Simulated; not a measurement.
# Ir: LAPW beside PAW

Does the method matter for Ir? The same cell, functional and mesh are run with full-potential LAPW, frozen-core PAW and datasets made for this crystal.

Computed with an electronic-structure code (DFT PBE, scalar-relativistic, unless a step's input says otherwise).

**Experimental background.**

Iridium (fcc metal, Fm-3m): electronic spectra and dielectric response

Iridium is a face-centred cubic metal held together largely by a broad, partly filled 5d band that crosses the Fermi level, so its low-energy optical response joins free-carrier and interband parts. Reflectivity of a sputtered polycrystalline film on oxidised silicon at room temperature, analysed by Kramers–Kronig transformation and Drude–Lorentz fitting, gives a bound-charge dielectric constant at zero frequency of 48 ± 10 [3]. This excludes the Drude term and corresponds to the interband part of a calculated response. Because the crystal is cubic, the film gives the same optical information as a single crystal [3]. The interband absorption peaks include those at 1.0, 1.9, 3.1 and 4.2 eV; they are assigned to transitions from occupied to empty 5d bands with the help of a calculated density of states [3].

Valence-band photoemission on iridium powder places the d-band centre at −3.99 eV relative to the Fermi level [4]. The spectrum samples occupied states only, so a centre taken over the whole d band would lie higher.

The empty 5d states appear at the L₃ edge. The fitted white-line maximum of a powder at room temperature is at 11218.1 ± 0.1 eV [1], while the first derivative for a metal foil gives a threshold of 11215.8 eV [2]. The two mark different points of the edge and need not coincide.

For the metallic component of the 4f₇/₂ and 4f₅/₂ core levels, photoemission gives about 61.0 and 64.0 eV in an anodised Ir(Ni) film on glassy carbon [5], and 60.8 and 63.8 eV in a partly oxidised film grown by atomic layer deposition on NiO/Ni/ZrO₂/n-Si [6]. The spin-orbit splitting is 3.0 eV in both.

Sources

[1] "Spin-Orbit Coupling in Iridium-Based 5d Compounds Probed by X-ray Absorption Spectroscopy" (2012, arXiv:1205.6540)
[2] "Iridium Single Atoms to Nanoparticles: Nurturing the Local Synergy with Cobalt‐Oxide Supported Palladium Nanoparticles for Oxygen Reduction Reaction" (2024, doi:10.1002/advs.202404076)
[3] "Dielectric constants of Ir, Ru, Pt, and IrO2: Contributions from bound charges" (2006, arXiv:cond-mat/0607027)
[4] "Sub-10-nm-sized Au@AuxIr1−x metal-core/alloy-shell nanoparticles as highly durable catalysts for acidic water splitting" (2024, doi:10.1093/nsr/nwae056)
[5] "Oxygen Evolution Reaction at IrO2/Ir(Ni) Film Electrodes Prepared by Galvanic Replacement and Anodization: Effect of Precursor Ni Film Thickness" (2019, doi:10.3390/molecules24112095)
[6] "Atomically dispersed iridium catalysts on silicon photoanode for efficient photoelectrochemical water splitting" (2023, doi:10.1038/s41467-023-36335-0)

This is context; the session makes no direct comparison.

### 1 The structure to begin with

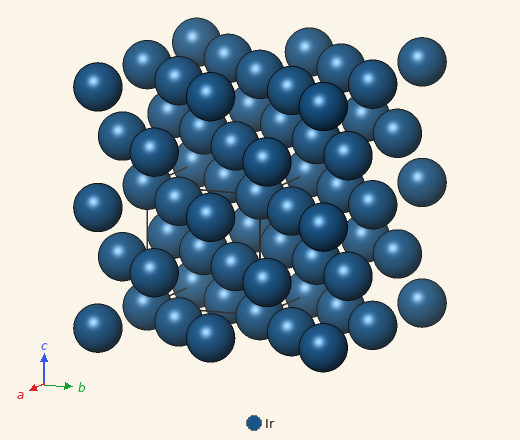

Start, viewed slightly off an axis; iridium blue. 2×2×2 cells are drawn. Atoms on the faces are drawn again on the opposite ones. The cell drawn here is the conventional one.

As a file:

```xyz
1
Lattice="0.0000 1.9270 1.9270 1.9270 0.0000 1.9270 1.9270 1.9270 0.0000" Properties=species:S:1:pos:R:3 pbc="T T T"
Ir    0.0000    0.0000    0.0000
```

The cell is one relaxed in the Materials Project, used as it stands.

### 2 Full-potential LAPW

The input, input.yaml:

```yaml
crystal:
  lattice:
    - [0.0, 1.9269646676, 1.9269646676]
    - [1.9269646676, 0.0, 1.9269646676]
    - [1.9269646676, 1.9269646676, 0.0]
  atoms:
    - { symbol: Ir, position: [0.0, 0.0, 0.0] }
kpoints:
  mp_grid: { grid: [18, 18, 18] }
  band_path:
    path:
      - [0.0, 0.0, 0.0]
      - [0.5, 0.0, 0.5]
      - [0.625, 0.25, 0.625]
      - [0.375, 0.375, 0.75]
      - [0.0, 0.0, 0.0]
      - [0.5, 0.5, 0.5]
      - [0.5, 0.25, 0.75]
      - [0.5, 0.0, 0.5]
    npoints: 8
scf:
  occupations: { method: fermi_dirac, width: 0.03 }
hamiltonian:
  xc: pbe
  pseudopotentials: { kind: all_electron, lapw: { basis_error: 0.0005 } }
output:
  forces: true
  stress: true
  eigenvalues: true
  populations: true
  dos: { projected: true, de: 0.2, e_range: [-14, 8] }
```

The log of the run (excerpt; [...] marks lines left out):

```text
Ir: projections on atomic orbitals take those of the free atom 1s2 2s2 2p6 3s2 3p6 3d10 4s2 4p6 4d10 4f14 5s2 5p6 5d7 6s2, of charge +0.00 (hamiltonian.pseudopotentials.projection_atoms)
LAPW: plane waves up to 8.899 Å⁻¹, error target 5.0e-4 eV per atom; small_component_spin mean_spin; Ir in spheres of 1.363 Å, 41 of its electrons in bands, Dirac shells []
[...]
Pseudopotentials: kind: all_electron
Pseudopotential: Ir, LAPW, valence charge 41, Koelling and Harmon's equation, gaussian nucleus
Functional definition: PBE
[...]
Crystal: 1 atoms, lattice volume = 14.310 Å³
Basis set: ecut = 301.7005690899217 eV, 169 PW (Γ), exchange–correlation at level 2
Bands: 25, of which v1, the nominal top of the filled ones, is band 21 counted from 1 (20 counted from 0)
Symmetry: 48 space group operations
Space group: Fm-3m (ITA 225), of the structure as read, at distance tolerance 2.4e-5 Å
k-points: 195 of 5832
[...]
SCF iter   1: F=—  HF=-485026.047876 eV  |F-HF|=—  |Δ(HF+E_count)|=         —  Δρ=1.70e-2  dr2=1.62e-2  ethr=3.91e-5  ⟨swp⟩=3.3  Hψ=31789  notcnv=0
[...]
the basis was enlarged: its passes take 387.2 KiB over the memory plan, 1 of 1 planned eigensolver slots
[...]
SCF iter   6: F=-485025.980288 eV  HF=-485025.980288 eV  |F-HF|=1.57e-9  |Δ(HF+E_count)|=   2.68e-7  Δρ=2.75e-6  dr2=3.07e-10  ethr=1.00e-9  ⟨swp⟩=3.0  Hψ=14619  notcnv=0
[...]
NSCF: frozen V_eff on 57 k-points
SCF converged after 6 iterations
Free energy (F): -485025.980288 eV
[...]
E sigma→0 (E₀):  -485025.978743 eV
Entropy (-TS):   -0.003090 eV (-3.090 meV/atom)
Fermi energy:    31.596810 eV
[...]
--- Forces (eV/Å), atoms counted from 1 ---
  atom   1  Ir    -0.00000000     0.00000000    -0.00000000
[...]
--- Stress (GPa, compression-positive) ---
        4.567191       0.000000       0.000000
        0.000000       4.567191       0.000000
        0.000000       0.000000       4.567191
  P = ⅓ Tr σ = 4.5672 GPa (45.672 kbar)
--- Band table (eV; the first three rows and the last of 195) ---
  k-point 0: bands = ["-253.9511", "-253.9511", "-253.9511", "-253.9095", "-253.9095", "-61.2898", "-25.6464", "-25.6064", "-25.6064", "-25.6064", "-25.5904", "-25.5904", "-25.5904", "-17.7784", "-17.7784", "-17.7784", "20.5618", "27.7416", "27.7416", "27.7416", "30.3855", "30.3855", [...]
--- Löwdin populations: 1 site ---
  site symbol       q [e]
     0     Ir     76.8086
  spilling = 0.002486 (of n_electrons = 77.000000)
```

Wall time 22 s (1 thread, shared host).

In short: pressure 4.57 GPa; no gap.

At the corners of the path (eV, zero at the Fermi level):

| point | band 17 | band 18 | band 19 | band 20 | band 21 | band 22 | band 23 |
| --- | --- | --- | --- | --- | --- | --- | --- |
| Γ | -11.04 | -3.86 | -3.86 | -3.86 | -1.21 | -1.21 | 13.59 |
| X | -7.83 | -7.26 | 0.82 | 1.42 | 1.42 | 1.64 | 10.34 |
| U | -6.88 | -5.93 | -2.88 | -0.91 | 0.57 | 6.17 | 7.58 |
| K | -6.88 | -5.93 | -2.88 | -0.91 | 0.57 | 6.17 | 7.58 |
| Γ | -11.04 | -3.86 | -3.86 | -3.86 | -1.21 | -1.21 | 13.59 |
| L | -8.02 | -3.96 | -3.96 | -0.78 | 0.85 | 0.85 | 7.13 |
| W | -6.20 | -4.84 | -4.84 | -1.81 | 1.43 | 8.01 | 8.91 |
| X | -7.83 | -7.26 | 0.82 | 1.42 | 1.42 | 1.64 | 10.34 |

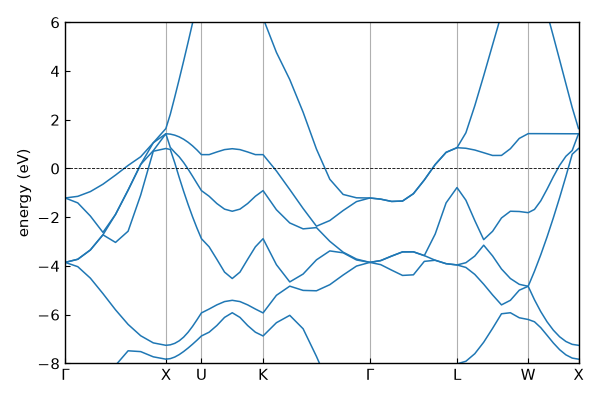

The leg U–K joins two equivalent points. Bands along the path, counted from its Fermi level.

States per cell, counted by energy window (eV from the Fermi level, on a grid of 0.20 eV):

| from | to | total | Ir 5d | Ir 6s |
| --- | --- | --- | --- | --- |
| -10 | -9 | 0.08 | 0.00 | 0.08 |
| -9 | -8 | 0.16 | 0.02 | 0.13 |
| -8 | -7 | 0.70 | 0.44 | 0.25 |
| -7 | -6 | 1.20 | 1.02 | 0.16 |
| -6 | -5 | 0.97 | 0.91 | 0.03 |
| -5 | -4 | 1.20 | 1.12 | 0.06 |
| -4 | -3 | 1.61 | 1.47 | 0.09 |
| -3 | -2 | 0.99 | 0.89 | 0.05 |
| -2 | -1 | 1.12 | 1.05 | 0.04 |
| -1 | 0 | 0.87 | 0.83 | 0.03 |
| 0 | 1 | 1.28 | 1.23 | 0.03 |
| 1 | 2 | 0.56 | 0.48 | 0.05 |
| 2 | 3 | 0.27 | 0.15 | 0.08 |
| 3 | 4 | 0.27 | 0.10 | 0.09 |
| 4 | 5 | 0.26 | 0.06 | 0.10 |

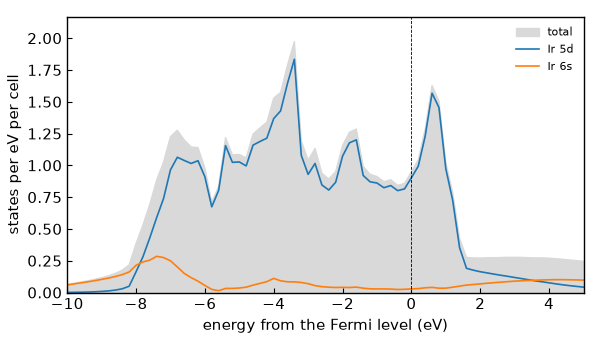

Density of states, total and projected.

### 3 Frozen-core PAW

Changes to input.yaml since step 2:

```diff
@@ -24,3 +24,3 @@
   xc: pbe
-  pseudopotentials: { kind: all_electron, lapw: { basis_error: 0.0005 } }
+  pseudopotentials: { kind: paw }
 output:
@@ -29,3 +29,5 @@
   eigenvalues: true
+  efg: { contact_densities: true }
   populations: true
+  bader: true
   dos: { projected: true, de: 0.2, e_range: [-14, 8] }
```

The log of the run (excerpt; [...] marks lines left out):

```text
Ir: output.efg is read without spin–orbit coupling, which moves field gradients at and beside such atoms by some per cent and up to a factor of two; PAW files take it under magnetization.noncollinear and magnetization.spin_orbit
[...]
Pseudopotentials: kind: paw
Pseudopotential: Ir, paw, valence charge 17, recommended cutoff 420 eV (normal)
Functional definition: PBE
[...]
Crystal: 1 atoms, lattice volume = 14.310 Å³
Basis set: ecut = 420 eV, 283 PW (Γ), exchange–correlation on 40×40×40 points (8 copies of the dense FFT grid, shifted against one another)
Bands: 13, of which v1, the nominal top of the filled ones, is band 9 counted from 1 (8 counted from 0)
Symmetry: 48 space group operations
Space group: Fm-3m (ITA 225), of the structure as read, at distance tolerance 2.4e-5 Å
k-points: 195 of 5832
[...]
--- Stress (GPa, compression-positive) ---
        4.631076       0.000000       0.000000
        0.000000       4.631076      -0.000000
       -0.000000       0.000000       4.631076
  P = ⅓ Tr σ = 4.6311 GPa (46.311 kbar)
--- PAW observables at the nuclei: V_zz in 10²¹ V/m², potentials from the cell's mean, atoms counted from 1 ---
  atom   1  Ir V_zz =    +0.000000   η = 0.0000   by run symmetry: forbidden
            electrostatic potential = -15797.871088 V   contact ρ = 11166116.674696 e/Å³
--- Band table (eV; the first three rows and the last of 195) ---
  k-point 0: bands = ["-67.3825", "-23.8771", "-23.8771", "-23.8771", "14.4535", "21.6355", "21.6355", "21.6355", "24.2814", "24.2814", "39.0925", "44.5412", "44.5412"]
[...]
--- Löwdin populations: 1 site ---
  site symbol       q [e]
     0     Ir     16.8023
  spilling = 0.011630 (of n_electrons = 17.000000)
--- Bader charges: 1 site ---
  site symbol  charge [e]  shift [e]
     0     Ir      0.0000     0.0000
  estimated error of the sums over rays = 6.3e-7 e
```

Wall time 6.9 s (1 thread, shared host).

This run gives: pressure 4.63 GPa; no gap.

### 4 Datasets made for this crystal

Changes to input.yaml since step 3:

```diff
@@ -24,3 +24,3 @@
   xc: pbe
-  pseudopotentials: { kind: paw }
+  pseudopotentials: { kind: all_electron, datasets: crystal }
 output:
@@ -30,4 +30 @@
   efg: { contact_densities: true }
-  populations: true
-  bader: true
-  dos: { projected: true, de: 0.2, e_range: [-14, 8] }
```

The log of the run (excerpt; [...] marks lines left out):

```text
[...]
Ir: output.efg is read without spin–orbit coupling, which moves field gradients at and beside such atoms by some per cent and up to a factor of two; PAW files take it under magnetization.noncollinear and magnetization.spin_orbit
[...]
Pseudopotentials: kind: all_electron
Pseudopotential: Ir, paw, valence charge 17, recommended cutoff 300 eV (normal), Koelling and Harmon's equation, gaussian nucleus
Functional definition: PBE
[...]
Crystal: 1 atoms, lattice volume = 14.310 Å³
Basis set: ecut = 300 eV, 169 PW (Γ), exchange–correlation on 32×32×32 points (8 copies of the dense FFT grid, shifted against one another)
Bands: 13, of which v1, the nominal top of the filled ones, is band 9 counted from 1 (8 counted from 0)
Symmetry: 48 space group operations
Space group: Fm-3m (ITA 225), of the structure as read, at distance tolerance 2.4e-5 Å
k-points: 195 of 5832
[...]
In the spheres:  the bands' charges fall short by 1.4e-7 e at most (sound up to 1e-3)
Fermi energy:    31.596801 eV
[...]
  The terms above E_closure are by the made datasets' own strengths, without shells solved beside the bands.
--- Forces (eV/Å), atoms counted from 1 ---
  atom   1  Ir    -0.00000000    -0.00000000    -0.00000000
[...]
--- Stress (GPa, compression-positive) ---
        4.571440       0.000000       0.000000
        0.000000       4.571440       0.000000
        0.000000      -0.000000       4.571440
  P = ⅓ Tr σ = 4.5714 GPa (45.714 kbar)
--- PAW observables at the nuclei: V_zz in 10²¹ V/m², potentials from the cell's mean, atoms counted from 1 ---
  atom   1  Ir V_zz =    +0.000000   η = 0.0000   by run symmetry: forbidden
            electrostatic potential = -15797.805250 V   contact ρ = 11159933.439559 e/Å³
--- Band table (eV; the first three rows and the last of 195) ---
  k-point 0: bands = ["-61.2899", "-17.7784", "-17.7784", "-17.7784", "20.5618", "27.7416", "27.7416", "27.7416", "30.3855", "30.3855", "45.1905"]
[...]
```

Run time: 11 s. Hardware: 1 thread, shared host.

In short: pressure 4.57 GPa.

| atom | contact density (e/Å³) |
| --- | --- |
| Ir | 1.115993e+07 |

### 5 Comparison

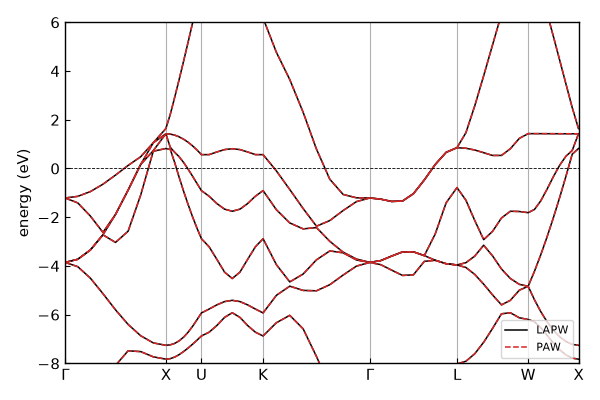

The leg U–K joins two equivalent points. Bands of 2 runs (LAPW; PAW) drawn together, counted from each run's Fermi level.

| method | pressure (GPa) | SCF cycles, all passes |
| --- | --- | --- |
| LAPW | 4.57 | 6 |
| PAW | 4.63 | 6 |
| crystal datasets | 4.57 | 7 |

### 6 Results

| quantity | value |
| --- | --- |
| pressure | LAPW 4.57, PAW 4.63, crystal datasets 4.57 GPa |
| gap (LAPW) | none |

In words: At this geometry the cell is under compression of 4.6 GPa, so it would expand if let go. With 41 electrons in the bands of a cell, and no spin, a band must be partly filled: it is a metal at this level. Ir 5d carries the largest share, 97 %, of the projected states within 0.3 eV of the Fermi level. The projection holds only the free atom's occupied shells (Ir 6s, Ir 5d in this range). In pressure, PAW differs from LAPW by +0.06 GPa. The price, with the outputs that each input asks for: 22 s for LAPW against 6.9 s for PAW, about 3 to one. Spin-orbit coupling is left out, though the cell holds Ir; in elements this heavy it can shift bands and gaps by tenths of an eV.
